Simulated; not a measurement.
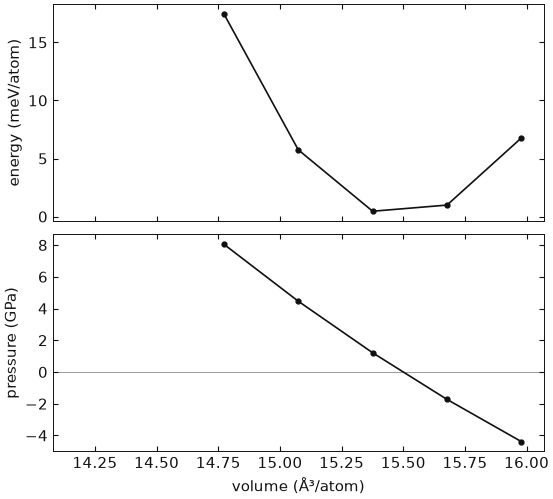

Plotted: energy and pressure against volume for SiO₂, space group Ama2 (No. 40).

Cell as given: a = 8.277 Å, b = 5.055 Å, c = 5.055 Å, α = 121.21°, β = 90.00°, γ = 90.00°; 12 atoms.

Method: plane-wave DFT, no spin polarisation; energies at scaled volumes of the given cell, shape and fractions fixed, counted from the fit's minimum, third-order Birch-Murnaghan fit. Level: PBE.

- k mesh: 4×6×6
- occupations: Fermi–Dirac
- smearing width: 0.05 eV
- potentials: built-in PAW
- wave cutoff: 420 eV
- density cutoff: 1680 eV

The points at volume 14.17 Å³/atom and 14.47 Å³/atom are left out of the plot. What values does the calculation give there?

```tsv
volume (Å³/atom)	energy (meV/atom)	pressure (GPa)
14.17	62.92	16.38
14.47	36.29	12.01
```

Keep in mind: shape and atomic fractions are frozen while scaling, which makes layered, chain and framework solids too stiff.

Time and hardware: the PBE equation of state behind this (12 atoms in its input) took 45 s (wall time) on 4 threads of Arm Neoverse V2. The host was shared with other jobs. The program was a development build.
